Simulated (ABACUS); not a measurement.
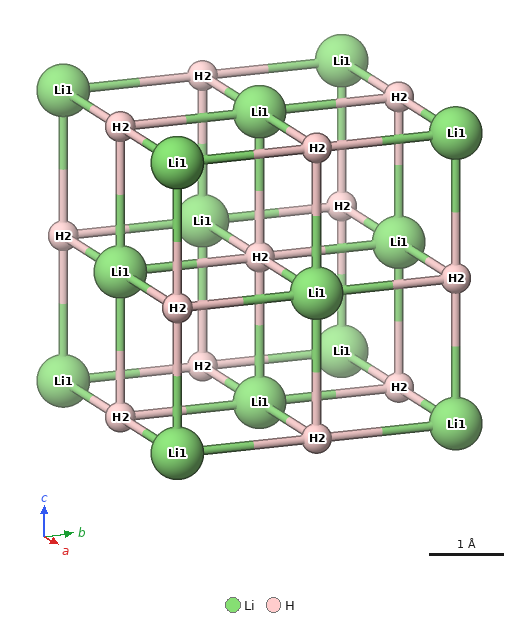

Fig. 1: The structure (ball-and-stick view of the cell 4 times as large as that of the calculation, set on its symmetry axes, seen slightly off an axis; atoms are numbered from 1 in the order of the input). An atom can appear more than once, as a periodic image. Near neighbours in the periodic cell (some may lie outside the picture): Li has 6 H at 2.04 Å; H has 6 Li at 2.04 Å.

## Electronic-structure run of LiH (part 1 of 2)

- system: LiH (Fm-3m, 2 atoms in the cell)
- method: Kohn-Sham DFT of a periodic cell, PBEsol, SPMS ONCV 1.0 PBE, no spin polarisation (ABACUS 3.10.1)

The structure derives from an entry of the Crystallography Open Database.

### Input
```python
"""ABACUS run from a structure file: ASE reads it, the script writes STRU, KPT and INPUT."""
import re
import subprocess
from ase.io import read
from ase.units import Bohr

atoms = read("LiH.xyz")
atoms = atoms[(-atoms.numbers).argsort(kind="stable")]  # ABACUS lists atoms element by element
pseudo = {'Li': '03_Li_3_1.6_1.6_pbe_v1.0.upf', 'H': '01_H_1_1.0_1.0_pbe_v1.0.upf'}
orbital = {}
magmoms = None
kmesh = [9, 9, 9]
params = {
    'suffix': 'LiH',
    'calculation': 'scf',
    'basis_type': 'pw',
    'pseudo_dir': './',
    'symmetry': 1,
    'dft_functional': 'pbesol',
    'ecutwfc': 74,
    'pseudo_rcut': 7,
    'nspin': 1,
    'nbands': 12,
    'ks_solver': 'dav',
    'smearing_method': 'fd',
    'smearing_sigma': 0.00367493,
    'scf_thr': 1e-08,
    'scf_nmax': 100,
    'mixing_type': 'broyden',
    'mixing_beta': 0.7,
    'cal_force': 1,
    'cal_stress': 1,
    'out_chg': 1,
    'kpar': 4,
}

symbols = atoms.get_chemical_symbols()
elements = list(dict.fromkeys(symbols))
lines = ["ATOMIC_SPECIES"] + [f"{e} {atoms.get_masses()[symbols.index(e)]:.4f} {pseudo[e]}" for e in elements]
if orbital:
    lines += ["", "NUMERICAL_ORBITAL"] + [orbital[e] for e in elements]
lines += ["", "LATTICE_CONSTANT", f"{1 / Bohr:.10f}", "", "LATTICE_VECTORS"]
lines += [" ".join(f"{x:.10f}" for x in v) for v in atoms.cell]
lines += ["", "ATOMIC_POSITIONS", "Direct"]
for e in elements:
    lines += ["", e, "0.0", str(symbols.count(e))]
    for i, p in enumerate(atoms.get_scaled_positions(wrap=False)):
        if symbols[i] == e:
            mag = "" if magmoms is None else " mag " + " ".join(str(x) for x in (magmoms[i] if isinstance(magmoms[i], list) else [magmoms[i]]))
            lines.append(" ".join(f"{x:.10f}" for x in p) + " 1 1 1" + mag)
open("STRU", "w").write("\n".join(lines) + "\n")
open("KPT", "w").write("K_POINTS\n0\nGamma\n%d %d %d 0 0 0\n" % tuple(kmesh))
open("INPUT", "w").write("INPUT_PARAMETERS\n" + "".join(f"{k:<20s}{v}\n" for k, v in params.items()))

done = subprocess.run(['mpirun', '-np', '4', 'abacus'])
if done.returncode:
    raise SystemExit(done.returncode)
log = open("OUT.LiH/running_scf.log").read()
print("final energy (eV):", re.findall(r"FINAL_ETOT_IS (\S+)", log))
```

### File LiH.xyz
```
2
Lattice="0.0000000000 2.0367500000 2.0367500000 2.0367500000 0.0000000000 2.0367500000 2.0367500000 2.0367500000 0.0000000000" Properties=species:S:1:pos:R:3 pbc="T T T"
Li     0.0000000000      0.0000000000      0.0000000000
H      2.0367500000      2.0367500000      2.0367500000
```

### File INPUT
```
INPUT_PARAMETERS
suffix              LiH
calculation         scf
basis_type          pw
pseudo_dir          ./
symmetry            1
dft_functional      pbesol
ecutwfc             74
pseudo_rcut         7
nspin               1
nbands              12
ks_solver           dav
smearing_method     fd
smearing_sigma      0.00367493
scf_thr             1e-08
scf_nmax            100
mixing_type         broyden
mixing_beta         0.7
cal_force           1
cal_stress          1
out_chg             1
kpar                4
```

### File STRU
```
ATOMIC_SPECIES
Li 6.9400 03_Li_3_1.6_1.6_pbe_v1.0.upf
H 1.0080 01_H_1_1.0_1.0_pbe_v1.0.upf

LATTICE_CONSTANT
1.8897261258

LATTICE_VECTORS
0.0000000000 2.0367500000 2.0367500000
2.0367500000 0.0000000000 2.0367500000
2.0367500000 2.0367500000 0.0000000000

ATOMIC_POSITIONS
Direct

Li
0.0
1
0.0000000000 0.0000000000 -0.0000000000 1 1 1

H
0.0
1
0.5000000000 0.5000000000 0.5000000000 1 1 1
```

### File KPT
```
K_POINTS
0
Gamma
9 9 9 0 0 0
```

Hardware: 4 threads of Intel Xeon (Granite Rapids), 128 GiB of memory available, shared host.

Launch command:
```bash
OMP_NUM_THREADS=1 python run_abacus.py > log
```

### Log
```
ABACUS v3.10.1

               Atomic-orbital Based Ab-initio Computation at UStc

 ------------------------------------------------------------------------------------

 READING GENERAL INFORMATION
                           global_out_dir = OUT.LiH/
                           global_in_card = INPUT
                               pseudo_dir = ./
                              orbital_dir =
                                    DSIZE = 4
                                    GSIZE = 1

 READING UNITCELL INFORMATION
                                    ntype = 2
                  lattice constant (Bohr) = 1.88973
              lattice constant (Angstrom) = 1

 READING ATOM TYPE 1
                               atom label = Li
                      L=0, number of zeta = 1
                      L=1, number of zeta = 1
                      L=2, number of zeta = 1
             number of atom for this type = 1

 READING ATOM TYPE 2
                               atom label = H
                      L=0, number of zeta = 1
                      L=1, number of zeta = 1
                      L=2, number of zeta = 1
             number of atom for this type = 1

                        TOTAL ATOM NUMBER = 2
DIRECT COORDINATES
    atom                   x                   y                   z     mag                  vx                  vy                  vz
taud_Li1            0.0000000000        0.0000000000        0.0000000000  0.0000        0.0000000000        0.0000000000        0.0000000000
taud_H1            0.5000000000        0.5000000000        0.5000000000  0.0000        0.0000000000        0.0000000000        0.0000000000

                          Volume (Bohr^3) = 114.035
                             Volume (A^3) = 16.8983

 Lattice vectors: (Cartesian coordinate: in unit of a_0)
                   +0            +2.03675            +2.03675
             +2.03675                  +0            +2.03675
             +2.03675            +2.03675                  +0
 Reciprocal vectors: (Cartesian coordinate: in unit of 2 pi/a_0)
            -0.245489           +0.245489           +0.245489
            +0.245489           -0.245489           +0.245489
            +0.245489           +0.245489           -0.245489
 The esolver type has been set to : ksdft_pw

                PAO radial cut off (Bohr) = 7

 Read in pseudopotential file is 03_Li_3_1.6_1.6_pbe_v1.0.upf
                     pseudopotential type = NC
          exchange-correlation functional = PBE
                 nonlocal core correction = 0
                        valence electrons = 3
                                     lmax = 1
                           number of zeta = 2
                     number of projectors = 4
                           L of projector = 0
                           L of projector = 0
                           L of projector = 1
                           L of projector = 1
 XC functional updated to : pbesol
          exchange-correlation functional = PBESOL
                PAO radial cut off (Bohr) = 7

 Read in pseudopotential file is 01_H_1_1.0_1.0_pbe_v1.0.upf
                     pseudopotential type = NC
          exchange-correlation functional = PBE
                 nonlocal core correction = 0
                        valence electrons = 1
                                     lmax = 1
                           number of zeta = 1
                     number of projectors = 3
                           L of projector = 0
                           L of projector = 0
                           L of projector = 1
 XC functional updated to : pbesol
          exchange-correlation functional = PBESOL
     initial pseudo atomic orbital number = 3

 SETUP THE ELECTRONS NUMBER
            electron number of element Li = 3
      total electron number of element Li = 3
             electron number of element H = 1
       total electron number of element H = 1
            AUTOSET number of electrons:  = 4
                           occupied bands = 2
                                   NBANDS = 12
                                   NLOCAL = 18

%%%%%%%%%%%%%%%%%%%%%%%%%%%%%%%%%%%%%%%%%%%%%%%%%%%%%%%%%%%%%%%%%%%%%%%%%%%%%%%%%%%%%%%%%%%%%%%%%%%%%%%%%%
 Warning: the number of valence electrons in pseudopotential > 1 for Li: [He] 2s1
 Pseudopotentials with additional electrons can yield (more) accurate outcomes, but may be less efficient.
 If you're confident that your chosen pseudopotential is appropriate, you can safely ignore this warning.
%%%%%%%%%%%%%%%%%%%%%%%%%%%%%%%%%%%%%%%%%%%%%%%%%%%%%%%%%%%%%%%%%%%%%%%%%%%%%%%%%%%%%%%%%%%%%%%%%%%%%%%%%%

 SETUP THE PLANE WAVE BASIS
 energy cutoff for charge/potential (unit:Ry) = 296
            fft grid for charge/potential = [ 30, 30, 30 ]
                        fft grid division = [ 1, 1, 1 ]
        big fft grid for charge/potential = [ 30, 30, 30 ]
                                     nbxx = 27000
                                     nrxx = 27000

 SETUP PLANE WAVES FOR CHARGE/POTENTIAL
                    number of plane waves = 9841
                         number of sticks = 595

 PARALLEL PW FOR CHARGE/POTENTIAL
     PROC   COLUMNS(POT)             PW
        1            595           9841
 --------------- sum -------------------
        1            595           9841
                            number of |g| = 151
                                  max |g| = 26.6974
                                  min |g| = 0

----------- Double Check Mixing Parameters Begin ------------
mixing_type: broyden
mixing_beta: 0.7
mixing_gg0: 1
mixing_gg0_min: 0.1
mixing_ndim: 8
----------- Double Check Mixing Parameters End ------------

 LATTICE VECTORS: (CARTESIAN COORDINATE: IN UNIT OF A0)
                   +0            +2.03675            +2.03675
             +2.03675                  +0            +2.03675
             +2.03675            +2.03675                  +0
                       right hand lattice = 1
                                   NORM_A = 2.8804
                                   NORM_B = 2.8804
                                   NORM_C = 2.8804
                           ALPHA (DEGREE) = 60
                           BETA  (DEGREE) = 60
                           GAMMA (DEGREE) = 60

 The lattice vectors have been changed (STRU_SIMPLE.cif)

(for optimal symmetric configuration:)
                             BRAVAIS TYPE = 3
                     BRAVAIS LATTICE NAME = 03. Cubic F (face-centered)
                                    ibrav = 3
                                    IBRAV = 3
                                  BRAVAIS = FACE CENTERED CUBIC
                       LATTICE CONSTANT A = 4.0735
Original cell was already a primitive cell.
                        ROTATION MATRICES = 48
              PURE POINT GROUP OPERATIONS = 48
                   SPACE GROUP OPERATIONS = 48
                              POINT GROUP = O_h
               POINT GROUP IN SPACE GROUP = O_h

 SETUP K-POINTS
                                    nspin = 1
                   Input type of k points = Monkhorst-Pack(Gamma)
                                   nkstot = 729
                       right hand lattice = 1
(for reciprocal lattice: )
                             BRAVAIS TYPE = 2
                     BRAVAIS LATTICE NAME = 02. Cubic I (body-centered)
                                    ibrav = 2
                       right hand lattice = 1
(for k-lattice: )
                             BRAVAIS TYPE = 2
                     BRAVAIS LATTICE NAME = 02. Cubic I (body-centered)
                                    ibrav = 2
                       right hand lattice = 1
                        ROTATION MATRICES = 48
                               nkstot_ibz = 35
K-POINTS REDUCTION ACCORDING TO SYMMETRY
     IBZ    DIRECT_X    DIRECT_Y    DIRECT_Z  WEIGHT  ibz2bz
       1  0.00000000  0.00000000  0.00000000  0.0014       0
       2  0.11111111  0.11111111  0.11111111  0.0110       1
       3  0.22222222  0.22222222  0.22222222  0.0110       2
       4  0.33333333  0.33333333  0.33333333  0.0110       3
       5  0.44444444  0.44444444  0.44444444  0.0110       4
       6  0.11111111  0.11111111  0.00000000  0.0082      10
       7  0.22222222  0.22222222  0.11111111  0.0329      11
       8  0.33333333  0.33333333  0.22222222  0.0329      12
       9  0.44444444  0.44444444  0.33333333  0.0329      13
      10 -0.44444444  0.44444444  0.44444444  0.0329      14
      11  0.44444444  0.33333333  0.33333333  0.0329      15
      12  0.22222222  0.22222222  0.33333333  0.0329      16
      13  0.22222222  0.11111111  0.11111111  0.0165      17
      14  0.22222222  0.22222222  0.00000000  0.0082      20
      15  0.33333333  0.11111111  0.33333333  0.0329      21
      16  0.44444444  0.44444444  0.22222222  0.0329      22
      17 -0.33333333  0.44444444  0.44444444  0.0329      23
      18 -0.44444444  0.33333333  0.33333333  0.0329      24
      19  0.44444444  0.22222222  0.22222222  0.0165      25
      20  0.33333333  0.33333333  0.00000000  0.0082      30
      21  0.44444444  0.44444444  0.11111111  0.0329      31
      22 -0.22222222  0.44444444  0.44444444  0.0329      32
      23 -0.33333333  0.33333333  0.33333333  0.0165      33
      24  0.44444444  0.44444444  0.00000000  0.0082      40
      25 -0.11111111  0.44444444  0.44444444  0.0165      41
      26  0.33333333  0.11111111  0.22222222  0.0329     102
      27  0.44444444  0.33333333  0.22222222  0.0658     103
      28 -0.44444444  0.44444444  0.33333333  0.0658     104
      29  0.44444444  0.33333333  0.11111111  0.0329     112
      30 -0.44444444  0.44444444  0.22222222  0.0658     113
[... 5 further k points ...]

                               nkstot now = 35
[... K-POINTS DIRECT COORDINATES: 35 rows ...]
```
